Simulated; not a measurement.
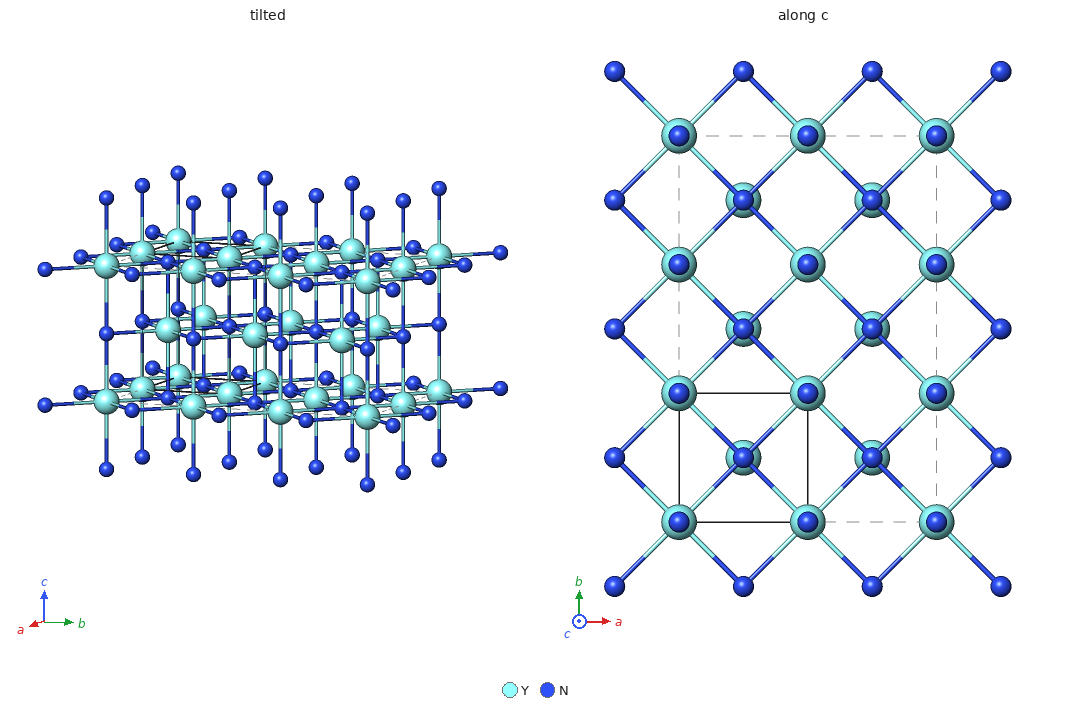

We look at a ball-and-stick model of the crystal slightly off an axis and along the c axis. The conventional unit cell (solid box) is repeated to 2×3×1 cells. A few atoms beyond the faces are included.

Summary of the structure:

The material is YN. The structure has I4/mmm (No. 139) symmetry and a body-centred tetragonal lattice. It has 4 atoms to the cell (2 Y, 2 N). Around each Y lie six N in an octahedral arrangement. N bonds to six Y in an octahedral arrangement. The bonds build a three-dimensional framework.

The structure was taken from a structure as deposited in the Crystallography Open Database. The cell was then strained or its atoms displaced on purpose. A calculation with the program used it as input.

At this level of theory the cell isn't at rest (compressed, at 15 GPa), so its distances can differ from those at equilibrium, the more so the softer the solid.

The run behind this (2 atoms in its input) needed 8.1 s of wall time on one thread (processor not recorded). The program was a development build.
